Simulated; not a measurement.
System: a slab cut from ZnO (slab content Zn₆O₆), space group P6_3mc (No. 186).

The given structure:
```xyz
4
Lattice="3.2301 0.0000 0.0000 -1.6150 2.7973 0.0000 0.0000 0.0000 5.2142" Properties=species:S:1:pos:R:3 pbc="T T T"
Zn    0.0000    1.8649    0.0082
Zn    1.6150    0.9324    2.6153
O     0.0000    1.8649    1.9841
O     1.6150    0.9324    4.5912
```

One of the inputs:
```
crystal:
  lattice:
    - [3.2300563402, 0.0, 0.0]
    - [-1.6150281701, 2.7973108462, 0.0]
    - [0.0, 0.0, 28.6666317632]
  atoms:
    - { symbol: O, position: [0.3333333333, 0.6666666667, 0.2616282255] }
    - { symbol: Zn, position: [0.6666666667, 0.3333333333, 0.2836475183] }
    - { symbol: O, position: [0.6666666667, 0.3333333333, 0.3525730768] }
    - { symbol: Zn, position: [0.3333333333, 0.6666666667, 0.3745923695] }
    - { symbol: O, position: [0.3333333333, 0.6666666667, 0.443517928] }
    - { symbol: Zn, position: [0.6666666667, 0.3333333333, 0.4655372208] }
    - { symbol: O, position: [0.6666666667, 0.3333333333, 0.5344627792] }
    - { symbol: Zn, position: [0.3333333333, 0.6666666667, 0.556482072] }
    - { symbol: O, position: [0.3333333333, 0.6666666667, 0.6254076305] }
    - { symbol: Zn, position: [0.6666666667, 0.3333333333, 0.6474269232] }
    - { symbol: O, position: [0.6666666667, 0.3333333333, 0.7163524817] }
    - { symbol: Zn, position: [0.3333333333, 0.6666666667, 0.7383717745] }
basis:
  ecutwfc: 420
kpoints:
  mp_grid: { grid: [9, 9, 1] }
hamiltonian:
  xc: pbesol
scf:
  occupations: { method: gaussian, width: 0.05 }
output:
  forces: true
  eigenvalues: true
  write_density: true
  write_potential: true
  elf: true
  volumetric_format: npy
relax:
  adjacent_minimum: "off"
  f_tol: 0.02
  max_steps: 60
efield:
  axis: 3
  dipole_correction: true
  ramp_width: 0.04
```

Run as:
```bash
dft run input.yaml --threads 1 --pin off --max-ram 3072MiB --backend cpu --events-out ev --progress --plain --runs-dir out
```

How it was computed, with an electronic-structure code: spacing and rumpling of the atomic planes of a slab cut from the relaxed bulk cell along the Miller plane (conventional indices), bottom to top, after all atoms relax, plane waves with PAW datasets, Γ-centred k mesh. Level: PBEsol, no spin polarisation.

```csv
setting,value
space group in which the indices count,186
Miller index h,0
Miller index k,0
Miller index l,1
top plane,Zn
bottom plane,O
planes,12
surface cell,"(1, 1)"
slab thickness as cut,13.67 Å
vacuum,15 Å
surface area,9.035 Å²
surface a,3.23 Å
surface b,3.23 Å
surface angle,120 °
slab atoms,12
wave cutoff,420 eV
k mesh,9×9×1
occupations,Gaussian
smearing width,0.05 eV
boundary,dipole corrected
```

Describe the result: the spacing change of each pair of planes. The cases: 1–2; 2–3; 3–4; 4–5; 5–6; 6–7; 7–8; 8–9; 9–10; 10–11; 11–12.

The least value, −0.537 Å, is that of 11–12, and the largest, 0.311 Å, that of 10–11.

```
pair of planes  spacing change (Å)  spacing to next (Å)  content of the two planes
           1–2              -0.423                0.208                   O and Zn
           2–3               0.243                2.219                   Zn and O
           3–4              -0.333                0.298                   O and Zn
           4–5               0.228                2.204                   Zn and O
           5–6              -0.320                0.312                   O and Zn
           6–7               0.231                2.207                   Zn and O
           7–8              -0.330                0.302                   O and Zn
           8–9               0.250                2.226                   Zn and O
          9–10              -0.340                0.291                   O and Zn
         10–11               0.311                2.287                   Zn and O
         11–12              -0.537                0.094                   O and Zn
```

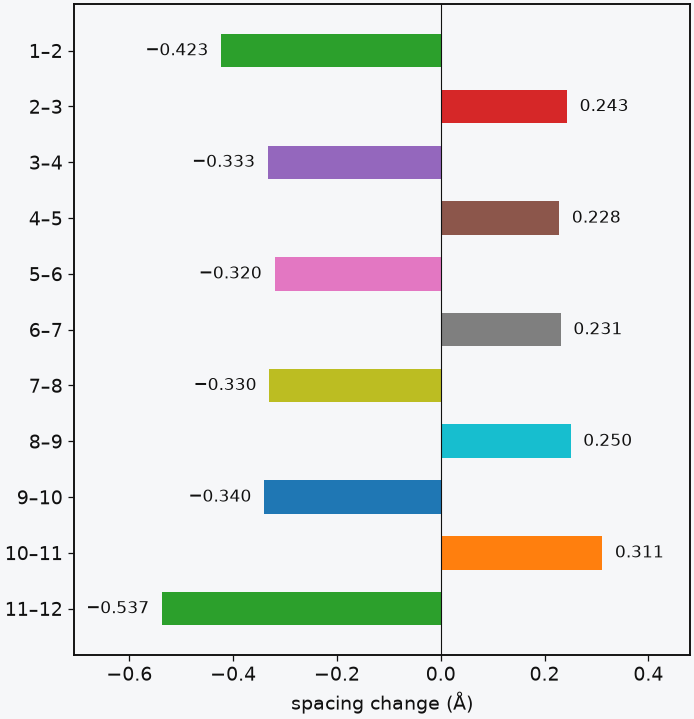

Caveats: no spin polarisation, a magnetic state may lie lower; odd k mesh can miss points on the zone edge; polar or open-shell cut of an insulator, not reconstructed; the slab's middle relaxes too; xc potential rough in thin density.

Wall times with 12 atoms in the input, where recorded: PBEsol single point, 20 s; PBEsol relaxation, 3.5 min. They ran on one thread (processor not recorded). The times give a sense of scale, and aren't a controlled comparison. The program was a development build.
